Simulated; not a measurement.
# Density-of-states calculation of YbNi2B2C (part 2 of 3)

The same run, continued: YbNi2B2C (6 atoms in the cell); DFT PBE, spin-orbit coupling, plane waves, PAW; cutoff 420 eV, 12×12×12 k-mesh, Gaussian smearing of 0.05 eV. The structure derives from a Materials Project entry.

Geometry of the input (Å; fractional positions):
```
-1.7636  1.7636  5.1885
1.7636  -1.7636  5.1885
1.7636  1.7636  -5.1885
B  0.3570  0.3570  0.0000
B  0.6430  0.6430  -0.0000
C  0.5000  0.5000  0.0000
Ni 0.7500  0.2500  0.5000
Ni 0.2500  0.7500  0.5000
Yb 0.0000  0.0000  0.0000
```

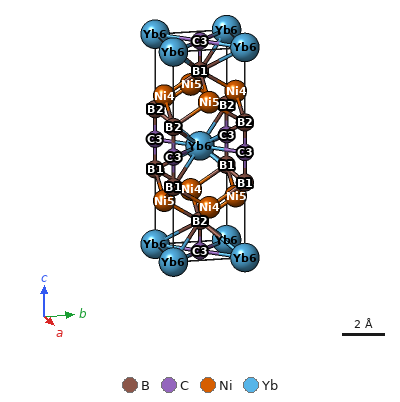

Fig. 1: The input geometry (ball-and-stick view of the cell 2 times as large as that of the calculation, set on its symmetry axes, seen slightly off an axis; atoms are numbered from 1 in the order of the input). An atom can appear more than once, as a periodic image.

## What the program printed, continued
```
SCF iter   1: F=—  HF=-26069.134331 eV  |F-HF|=—  |Δ(HF+E_count)|=         —  Δρ=7.32e-1  dr2=4.02e2  dr2_m=1.88e0  ethr=3.10e-3  |M|=1.49e-1 ∫|m|=2.18e-1 μB  |m|>n=0.0e0 m-floor=0.0e0 τ_xc=0.0e0 mc-row=0.0e0  β_m=0.30  ⟨swp⟩=6.8  Hψ=70764  notcnv=0  defer=25
preconditioner: auto → Kerker (q_TF=auto, 2.765 Å⁻¹)  [metal: Δε(μ)=0.000 eV  Ē_g=9.647 eV  σ=0.050 eV  W_gap=0.01  n_scr=24 (ndim 8)  ℏωp=33.3 eV  f_vac=0.000  D(μ)=27.87/eV (n_scr^D=730)]
spin=Noncollinear: Kerker preconditioning applied to the charge; magnetization (m_x, m_y, m_z) channels mix plain (no charge-response kernel on spin).
SCF iter   2: F=—  HF=-26117.320846 eV  |F-HF|=—  |Δ(HF+E_count)|=    4.82e1  Δρ=4.57e-1  dr2=1.04e2  dr2_m=2.65e-1  ethr=3.10e-3  |M|=3.98e-1 ∫|m|=7.42e-1 μB  |m|>n=0.0e0 m-floor=0.0e0 τ_xc=1.3e-5 mc-row=0.0e0  β_m=0.30  ⟨swp⟩=6.1  Hψ=48062  notcnv=0  defer=569
SCF iter   3: F=—  HF=-26068.498967 eV  |F-HF|=—  |Δ(HF+E_count)|=    4.88e1  Δρ=2.27e-1  dr2=2.28e1  dr2_m=4.79e-1  ethr=3.10e-3  |M|=1.64e-1 ∫|m|=3.55e-1 μB  |m|>n=0.0e0 m-floor=0.0e0 τ_xc=7.4e-5 mc-row=0.0e0  β_m=0.30  ⟨swp⟩=4.6  Hψ=45056  notcnv=0  defer=1191
SCF iter   4: F=—  HF=-26059.952965 eV  |F-HF|=—  |Δ(HF+E_count)|=    8.55e0  Δρ=1.69e-1  dr2=1.35e1  dr2_m=3.03e-1  ethr=3.10e-3  |M|=9.51e-2 ∫|m|=3.19e-1 μB  |m|>n=0.0e0 m-floor=0.0e0 τ_xc=4.1e-5 mc-row=0.0e0  β_m=0.30  ⟨swp⟩=4.2  Hψ=37267  notcnv=0  defer=1249
SCF iter   5: F=—  HF=-26091.021296 eV  |F-HF|=—  |Δ(HF+E_count)|=    3.11e1  Δρ=1.04e0  dr2=7.18e2  dr2_m=3.16e-1  ethr=3.10e-3  |M|=3.77e-2 ∫|m|=9.81e-2 μB  |m|>n=0.0e0 m-floor=0.0e0 τ_xc=2.6e-5 mc-row=0.0e0  β_m=0.30  ⟨swp⟩=10.4  Hψ=40696  notcnv=0  defer=1572
SCF iter   6: F=—  HF=-26059.220535 eV  |F-HF|=—  |Δ(HF+E_count)|=    3.18e1  Δρ=1.64e-1  dr2=1.56e1  dr2_m=9.71e-2  ethr=3.10e-3  |M|=4.29e-2 ∫|m|=2.06e-1 μB  |m|>n=0.0e0 m-floor=0.0e0 τ_xc=1.1e-5 mc-row=0.0e0  β_m=0.30  ⟨swp⟩=4.8  Hψ=41605  notcnv=0  defer=1170
SCF iter   7: F=—  HF=-26057.223008 eV  |F-HF|=—  |Δ(HF+E_count)|=    2.00e0  Δρ=8.37e-2  dr2=4.70e0  dr2_m=6.27e-2  ethr=3.10e-3  |M|=3.45e-2 ∫|m|=1.64e-1 μB  |m|>n=0.0e0 m-floor=0.0e0 τ_xc=9.0e-6 mc-row=0.0e0  β_m=0.30  ⟨swp⟩=3.9  Hψ=29457  notcnv=0  defer=1278
SCF iter   8: F=—  HF=-26059.377789 eV  |F-HF|=—  |Δ(HF+E_count)|=    2.15e0  Δρ=1.21e-1  dr2=9.24e0  dr2_m=4.10e-2  ethr=3.10e-3  |M|=2.01e-2 ∫|m|=1.36e-1 μB  |m|>n=0.0e0 m-floor=0.0e0 τ_xc=7.1e-6 mc-row=0.0e0  β_m=0.30  ⟨swp⟩=4.4  Hψ=35720  notcnv=0  defer=1282
Mixer restart at iter 8: flushing history
spin-set hold released at iteration 8 (site moments contracting): the magnetisation degrees of freedom join the quasi-Newton model from the next iteration; the mixer history was flushed
SCF iter   9: F=—  HF=-26058.392396 eV  |F-HF|=—  |Δ(HF+E_count)|=   9.85e-1  Δρ=3.16e-1  dr2=6.60e1  dr2_m=3.14e-2  ethr=3.10e-3  |M|=1.86e-2 ∫|m|=8.36e-2 μB  |m|>n=0.0e0 m-floor=0.0e0 τ_xc=6.0e-6 mc-row=0.0e0  β_m=0.17  ⟨swp⟩=5.3  Hψ=34247  notcnv=0  defer=1244  recentre
SCF iter  10: F=—  HF=-26057.890589 eV  |F-HF|=—  |Δ(HF+E_count)|=   5.02e-1  Δρ=1.02e-1  dr2=6.88e0  dr2_m=2.83e-2  ethr=3.10e-3  |M|=1.61e-2 ∫|m|=1.17e-1 μB  |m|>n=0.0e0 m-floor=0.0e0 τ_xc=5.8e-6 mc-row=0.0e0  β_m=0.22  ⟨swp⟩=4.5  Hψ=39063  notcnv=0  defer=960
SCF iter  11: F=—  HF=-26057.067062 eV  |F-HF|=—  |Δ(HF+E_count)|=   8.24e-1  Δρ=7.92e-2  dr2=4.45e0  dr2_m=1.80e-2  ethr=3.10e-3  |M|=1.31e-2 ∫|m|=9.64e-2 μB  |m|>n=0.0e0 m-floor=0.0e0 τ_xc=4.7e-6 mc-row=0.0e0  β_m=0.14  ⟨swp⟩=2.4  Hψ=22087  notcnv=0  defer=1262
SCF iter  12: F=—  HF=-26056.692287 eV  |F-HF|=—  |Δ(HF+E_count)|=   3.75e-1  Δρ=5.45e-2  dr2=2.26e0  dr2_m=1.08e-2  ethr=3.10e-3  |M|=1.35e-2 ∫|m|=7.85e-2 μB  |m|>n=0.0e0 m-floor=0.0e0 τ_xc=3.3e-6 mc-row=0.0e0  β_m=0.14  ⟨swp⟩=2.2  Hψ=17034  notcnv=0  defer=1268
SCF iter  13: F=—  HF=-26056.472848 eV  |F-HF|=—  |Δ(HF+E_count)|=   2.19e-1  Δρ=1.47e-2  dr2=8.18e-2  dr2_m=4.66e-3  ethr=3.10e-3  |M|=2.33e-2 ∫|m|=6.25e-2 μB  |m|>n=0.0e0 m-floor=0.0e0 τ_xc=1.7e-6 mc-row=0.0e0  β_m=0.35  ⟨swp⟩=2.7  Hψ=14655  notcnv=0  defer=1268
SCF iter  14: F=—  HF=-26056.500652 eV  |F-HF|=—  |Δ(HF+E_count)|=   2.78e-2  Δρ=3.73e-2  dr2=8.24e-1  dr2_m=2.14e-3  ethr=1.17e-4  |M|=2.43e-2 ∫|m|=4.96e-2 μB  |m|>n=0.0e0 m-floor=0.0e0 τ_xc=1.0e-6 mc-row=0.0e0  β_m=0.35  ⟨swp⟩=2.9  Hψ=27279  notcnv=0  defer=1208
SCF iter  15: F=—  HF=-26056.517866 eV  |F-HF|=—  |Δ(HF+E_count)|=   1.72e-2  Δρ=3.09e-2  dr2=5.96e-1  dr2_m=7.36e-4  ethr=1.17e-4  |M|=1.63e-2 ∫|m|=3.41e-2 μB  |m|>n=0.0e0 m-floor=0.0e0 τ_xc=6.6e-7 mc-row=0.0e0  β_m=0.38  ⟨swp⟩=2.9  Hψ=17552  notcnv=0  defer=1208
SCF iter  16: F=—  HF=-26056.507634 eV  |F-HF|=—  |Δ(HF+E_count)|=   1.02e-2  Δρ=9.36e-3  dr2=5.35e-2  dr2_m=1.68e-4  ethr=1.17e-4  |M|=5.98e-3 ∫|m|=1.78e-2 μB  |m|>n=0.0e0 m-floor=0.0e0 τ_xc=3.9e-7 mc-row=0.0e0  β_m=0.47  ⟨swp⟩=2.9  Hψ=17567  notcnv=0  defer=1208
SCF iter  17: F=—  HF=-26056.505980 eV  |F-HF|=—  |Δ(HF+E_count)|=   1.65e-3  Δρ=1.46e-3  dr2=1.13e-3  dr2_m=2.61e-5  ethr=7.64e-5  |M|=3.49e-3 ∫|m|=9.87e-3 μB  |m|>n=0.0e0 m-floor=0.0e0 τ_xc=1.7e-7 mc-row=0.0e0  β_m=0.61  ⟨swp⟩=1.2  Hψ=12778  notcnv=0  defer=1208
SCF iter  18: F=—  HF=-26056.507026 eV  |F-HF|=—  |Δ(HF+E_count)|=   1.05e-3  Δρ=6.15e-3  dr2=2.59e-2  dr2_m=2.87e-6  ethr=1.62e-6  |M|=2.99e-3 ∫|m|=4.97e-3 μB  |m|>n=0.0e0 m-floor=0.0e0 τ_xc=4.3e-8 mc-row=0.0e0  β_m=0.61  ⟨swp⟩=2.0  Hψ=23115  notcnv=0  defer=1208
SCF iter  19: F=—  HF=-26056.506177 eV  |F-HF|=—  |Δ(HF+E_count)|=   8.49e-4  Δρ=8.08e-4  dr2=4.05e-4  dr2_m=6.16e-7  ethr=1.62e-6  |M|=2.62e-3 ∫|m|=3.70e-3 μB  |m|>n=0.0e0 m-floor=0.0e0 τ_xc=2.0e-8 mc-row=0.0e0  β_m=0.56  ⟨swp⟩=2.0  Hψ=22121  notcnv=0  defer=1208
SCF iter  20: F=—  HF=-26056.506164 eV  |F-HF|=—  |Δ(HF+E_count)|=   1.28e-5  Δρ=4.97e-4  dr2=1.63e-4  dr2_m=2.40e-7  ethr=5.78e-7  |M|=2.68e-3 ∫|m|=3.26e-3 μB  |m|>n=0.0e0 m-floor=0.0e0 τ_xc=8.5e-9 mc-row=0.0e0  β_m=0.43  ⟨swp⟩=1.2  Hψ=15171  notcnv=0  defer=1204
SCF iter  21: F=—  HF=-26056.506159 eV  |F-HF|=—  |Δ(HF+E_count)|=   5.30e-6  Δρ=1.65e-4  dr2=1.97e-5  dr2_m=6.34e-8  ethr=2.33e-7  |M|=2.67e-3 ∫|m|=2.94e-3 μB  |m|>n=0.0e0 m-floor=0.0e0 τ_xc=3.4e-9 mc-row=0.0e0  β_m=0.41  ⟨swp⟩=1.3  Hψ=12688  notcnv=0  defer=1204
SCF iter  22: F=—  HF=-26056.506148 eV  |F-HF|=—  |Δ(HF+E_count)|=   1.09e-5  Δρ=9.41e-5  dr2=6.78e-6  dr2_m=8.31e-9  ethr=2.82e-8  |M|=2.64e-3 ∫|m|=2.79e-3 μB  |m|>n=0.0e0 m-floor=0.0e0 τ_xc=2.2e-9 mc-row=0.0e0  β_m=0.31  ⟨swp⟩=1.8  Hψ=13601  notcnv=0  defer=1204
SCF iter  23: F=—  HF=-26056.506148 eV  |F-HF|=—  |Δ(HF+E_count)|=   2.09e-7  Δρ=1.86e-5  dr2=1.76e-7  dr2_m=5.12e-9  ethr=9.69e-9  |M|=2.63e-3 ∫|m|=2.73e-3 μB  |m|>n=0.0e0 m-floor=0.0e0 τ_xc=1.5e-9 mc-row=0.0e0  β_m=0.45  ⟨swp⟩=1.8  Hψ=13651  notcnv=0  defer=1204
SCF iter  24: F=—  HF=-26056.506148 eV  |F-HF|=—  |Δ(HF+E_count)|=   2.52e-8  Δρ=2.35e-5  dr2=3.76e-7  dr2_m=1.22e-9  ethr=1.43e-10  |M|=2.62e-3 ∫|m|=2.69e-3 μB  |m|>n=0.0e0 m-floor=0.0e0 τ_xc=1.2e-9 mc-row=0.0e0  β_m=0.45  ⟨swp⟩=19.1  Hψ=137944  notcnv=0
SCF iter  25: F=—  HF=-26056.506148 eV  |F-HF|=—  |Δ(HF+E_count)|=   2.87e-9  Δρ=4.98e-6  dr2=1.98e-8  dr2_m=2.92e-10  ethr=1.43e-10  |M|=2.61e-3 ∫|m|=2.67e-3 μB  |m|>n=0.0e0 m-floor=0.0e0 τ_xc=1.0e-9 mc-row=0.0e0  β_m=0.49  ⟨swp⟩=7.5  Hψ=95341  notcnv=0
SCF iter  26: F=—  HF=-26056.506148 eV  |F-HF|=—  |Δ(HF+E_count)|=  8.00e-10  Δρ=2.48e-6  dr2=5.48e-9  dr2_m=1.23e-10  ethr=2.82e-11  |M|=2.60e-3 ∫|m|=2.66e-3 μB  |m|>n=0.0e0 m-floor=0.0e0 τ_xc=9.4e-10 mc-row=0.0e0  β_m=0.50  ⟨swp⟩=7.9  Hψ=90196  notcnv=0
SCF iter  27: F=—  HF=-26056.506148 eV  |F-HF|=—  |Δ(HF+E_count)|=   1.46e-9  Δρ=4.59e-6  dr2=1.42e-8  dr2_m=1.22e-10  ethr=7.83e-12  |M|=2.60e-3 ∫|m|=2.65e-3 μB  |m|>n=0.0e0 m-floor=0.0e0 τ_xc=9.1e-10 mc-row=0.0e0  β_m=0.40  ⟨swp⟩=7.9  Hψ=85930  notcnv=0  recentre
SCF iter  28: F=—  HF=-26056.506148 eV  |F-HF|=—  |Δ(HF+E_count)|=  6.55e-11  Δρ=3.59e-6  dr2=8.98e-9  dr2_m=9.06e-11  ethr=7.83e-12  |M|=2.59e-3 ∫|m|=2.65e-3 μB  |m|>n=0.0e0 m-floor=0.0e0 τ_xc=9.2e-10 mc-row=0.0e0  β_m=0.38  ⟨swp⟩=7.6  Hψ=86796  notcnv=0
SCF iter  29: F=—  HF=-26056.506148 eV  |F-HF|=—  |Δ(HF+E_count)|=  2.26e-10  Δρ=1.52e-6  dr2=1.16e-9  dr2_m=1.04e-10  ethr=7.83e-12  |M|=2.59e-3 ∫|m|=2.64e-3 μB  |m|>n=0.0e0 m-floor=0.0e0 τ_xc=9.3e-10 mc-row=0.0e0  β_m=0.45  ⟨swp⟩=7.0  Hψ=80301  notcnv=0
SCF iter  30: F=—  HF=-26056.506148 eV  |F-HF|=—  |Δ(HF+E_count)|=  3.35e-10  Δρ=3.01e-6  dr2=6.40e-9  dr2_m=7.81e-11  ethr=1.66e-12  |M|=2.58e-3 ∫|m|=2.63e-3 μB  |m|>n=0.0e0 m-floor=0.0e0 τ_xc=9.4e-10 mc-row=0.0e0  β_m=0.33  ⟨swp⟩=7.1  Hψ=82636  notcnv=0  recentre
SCF iter  31: F=-26056.506148 eV  HF=-26056.506148 eV  |F-HF|=4.38e-9  |Δ(HF+E_count)|=  5.82e-11  Δρ=2.95e-6  dr2=4.61e-9  dr2_m=6.80e-11  ethr=1.66e-12  |M|=2.57e-3 ∫|m|=2.62e-3 μB  |m|>n=0.0e0 m-floor=0.0e0 τ_xc=9.5e-10 mc-row=0.0e0  ⟨swp⟩=7.1  Hψ=83098  notcnv=0
SCF 1 converged in 31 iterations: F = -26056.506148 eV  dr2 = 4.61e-9
  greatest PAW one-centre occupation: 1.000 electrons in one spin orbital (limit 2), on the Ni atom at site 4 (counted from 0), in its partial waves of l = 1
SCF converged after 31 iterations
Magnetization: |M| = 0.0026 μB,  M = (-0.0000, -0.0000, +0.0026) μB
Absolute magnetization: 0.0026 μB (∫|m|, with the PAW one-centre terms)
  site 0: m = (+0.0000, -0.0000, +0.0000) μB, |m| = 0.0000 μB  (R = 0.61 Å)
  site 1: m = (-0.0000, +0.0000, +0.0000) μB, |m| = 0.0000 μB  (R = 0.61 Å)
  site 2: m = (+0.0000, -0.0000, +0.0000) μB, |m| = 0.0000 μB  (R = 0.61 Å)
  site 3: m = (+0.0000, -0.0000, +0.0001) μB, |m| = 0.0001 μB  (R = 0.86 Å)
  site 4: m = (-0.0000, +0.0000, +0.0001) μB, |m| = 0.0001 μB  (R = 0.86 Å)
  site 5: m = (-0.0000, -0.0000, +0.0024) μB, |m| = 0.0024 μB  (R = 1.03 Å)
Free energy (F): -26056.506148 eV
Harris-Foulkes:  -26056.506148 eV  (|F-HF|=4.38e-9)
Internal energy: -26056.500640 eV  (E = F + TS)
E sigma→0 (E₀):  -26056.503394 eV
Entropy (-TS):   -0.005507 eV (-0.918 meV/atom)
Fermi energy:    15.488787 eV
--- Per-component energies (eV) ---
  E_band       = -487.445702
  E_kinetic    = 1119.516973
  E_local      = -13681.535519  (includes V_loc(G=0)·N_el)
  E_nonlocal   = 1843.372599
  E_hartree    = 5860.223685
  E_xc         = -452.443517
  E_vxc        = -567.509524  (∫ρ·V_xc dr)
  E_paw        = -10870.897682  (= ΣΔE_a)
  E_vpaw       = -921.742074  (= ΣTr[D̂ρ^β])
  E_aug_tail   = 0.000913  (compensation charges beyond the density's cutoff)
  E_ewald      = -9874.738094
  E_smearing   = -0.005507  (= −TS)
  E_closure    = -0.000000  (closes the sum)
  Σ components = -26056.506148   (vs F -26056.506148, Δ=0.00e0)
--- Forces (eV/Å), atoms counted from 1 ---
  atom   1  B      0.00000000     0.00000000    -0.00269195
  atom   2  B      0.00000000     0.00000000     0.00269195
  atom   3  C     -0.00000000    -0.00000000    -0.00000000
  atom   4  Ni     0.00000000     0.00000000     0.00000000
  atom   5  Ni     0.00000000     0.00000000     0.00000000
  atom   6  Yb     0.00000000     0.00000000     0.00000000
  max |Σ_I F_I| component: 6.17e-18 eV/Å
--- Stress (GPa, compression-positive) ---
       -0.726246       0.000000       0.000000
        0.000000      -0.726246       0.000000
       -0.000000       0.000000       0.442573
  P = ⅓ Tr σ = -0.3366 GPa (-3.366 kbar)
--- Band table (eV; the first three rows and the last of 163) ---
  k-point 0: bands = ["-88.0960", "-88.0960", "-88.0738", "-88.0738", "-49.9991", "-49.9990", "-49.9391", "-49.9391", "-47.8706", "-47.8705", "-47.7623", "-47.7622", "-47.7309", "-47.7308", "-47.7138", "-47.7138", "-35.9176", "-35.9166", "-12.6543", "-12.6537", "-6.5034", "-6.5033", "-6.3872", "-6.3864", "1.9178", "1.9179", "6.7952", "6.7952", "6.8984", "6.8984", "10.2925", "10.2925", "11.2865", "11.2866", "11.3140", "11.3141", "11.9302", "11.9303", "12.9237", "12.9238", "13.2857", "13.2857", "13.3097", "13.3097", "13.5346", "13.5359", "13.6583", "13.6586", "13.8072", "13.8077", "14.0704", "14.0707", "14.2230", "14.2233", "14.3714", "14.3715", "14.8101", "14.8103", "15.0131", "15.0132", "15.0336", "15.0336", "15.0428", "15.0428", "15.2986", "15.2991", "15.3187", "15.3191", "15.5208", "15.5212", "15.8022", "15.8041", "15.9722", "15.9723", "16.1156", "16.1158", "20.3236", "20.3238", "20.6833", "20.6834", "21.0670", "21.0673", "22.0142", "22.0143"]
  k-point 1: bands = ["-88.0953", "-88.0952", "-88.0746", "-88.0745", "-49.9971", "-49.9970", "-49.9411", "-49.9411", "-47.8671", "-47.8671", "-47.7662", "-47.7661", "-47.7303", "-47.7303", "-47.7144", "-47.7143", "-35.9160", "-35.9150", "-12.6617", "-12.6611", "-6.5094", "-6.5093", "-6.4203", "-6.4195", "2.0648", "2.0648", "6.8882", "6.8882", "6.9341", "6.9341", "10.3599", "10.3599", "11.0507", "11.0508", "11.3063", "11.3064", "12.0074", "12.0074", "12.9173", "12.9174", "13.0476", "13.0476", "13.2392", "13.2393", "13.5380", "13.5392", "13.6818", "13.6820", "13.7655", "13.7660", "14.0436", "14.0439", "14.1275", "14.1276", "14.2946", "14.2947", "14.4557", "14.4557", "14.5490", "14.5493", "14.8414", "14.8415", "15.3057", "15.3059", "15.3143", "15.3147", "15.3827", "15.3830", "15.4478", "15.4479", "15.5592", "15.5612", "16.1236", "16.1236", "16.9268", "16.9272", "20.5127", "20.5128", "20.7364", "20.7365", "21.4484", "21.4485", "21.6553", "21.6556"]
```

Cost: the PBE single point with spin-orbit coupling behind this (6 atoms in its input) took 7.1 min on 4 threads of Arm Neoverse V1, with a peak memory of 1.9 GiB. Command: `dft run input.yaml --threads 4 --pin off --max-ram 7168MiB --backend cpu --events-out ev --progress --plain --runs-dir out`. The host was shared with other jobs. The program was a development build.
